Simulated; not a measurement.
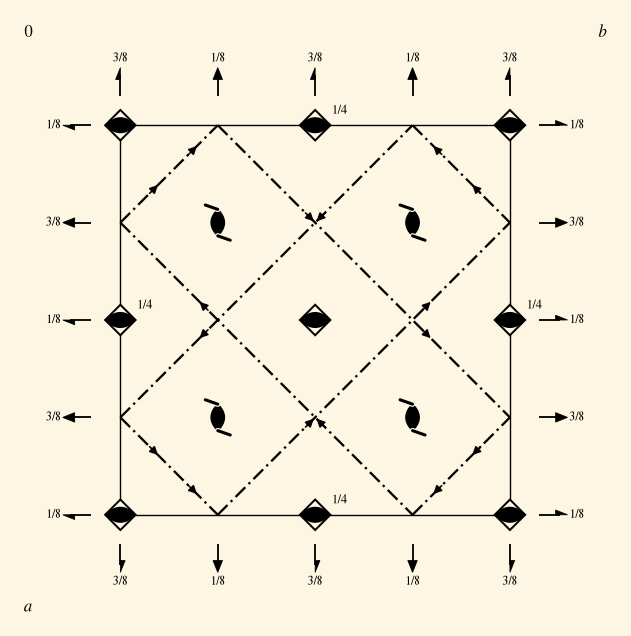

Symmetry elements of a space group, projected down c, computed from the operations of a computed or model structure of composition ZnSiP2.

Symbols follow the International Tables: origin at the upper left, the third axis towards the viewer; heavy, dashed, dotted, dash-dotted and dash-dot-dot lines are mirror, in-plane glide, out-of-plane glide, diagonal (n; with arrows d) and double (e) glide planes seen edge on; arrows at the rim are 2 (full head) and 2₁ (half head) axes in the plane; the corner sign is a plane parallel to the page; fractions are heights. Handed screw axes carry their printed symbol instead of tails.

> Give the Hermann–Mauguin symbol and number.

I-42d, No. 122; body-centred tetragonal, point group -42m, 16 general positions a cell.

> List the elements shown.

−4 axes along c at (0, 0; inversion point at height 0), (0, 1/2; inversion point at height 1/4), (1/2, 0; inversion point at height 1/4), (1/2, 1/2; inversion point at height 0); 2₁ axes along c at (1/4, 1/4), (1/4, 3/4), (3/4, 1/4), (3/4, 3/4); d glide planes holding c and [1 1 0] or [−1 1 0]; 2 axes along a at height 1/8; 2 axes along b at height 3/8; 2₁ axes along a at height 3/8; 2₁ axes along b at height 1/8. Heights repeat every half period; positions are (a, b) fractions, modulo 1.

> Write the general positions (in any order).

For each centring vector (0, 0, 0), (1/2, 1/2, 1/2):
x, y, z
y, −x, −z
−x, −y, z
−y, x, −z
x, −y+1/2, −z+1/4
y, x+1/2, z+1/4
−x, y+1/2, −z+1/4
−y, −x+1/2, z+1/4

Timing: the PBEsol single point behind this (16 atoms in its input) took 2.1 s of wall time on 4 threads (processor not recorded). The command was `dft run input.yaml --threads 4 --pin off --max-ram 5120MiB --backend cpu --events-out ev --progress --plain --runs-dir out`. The program was a development build.
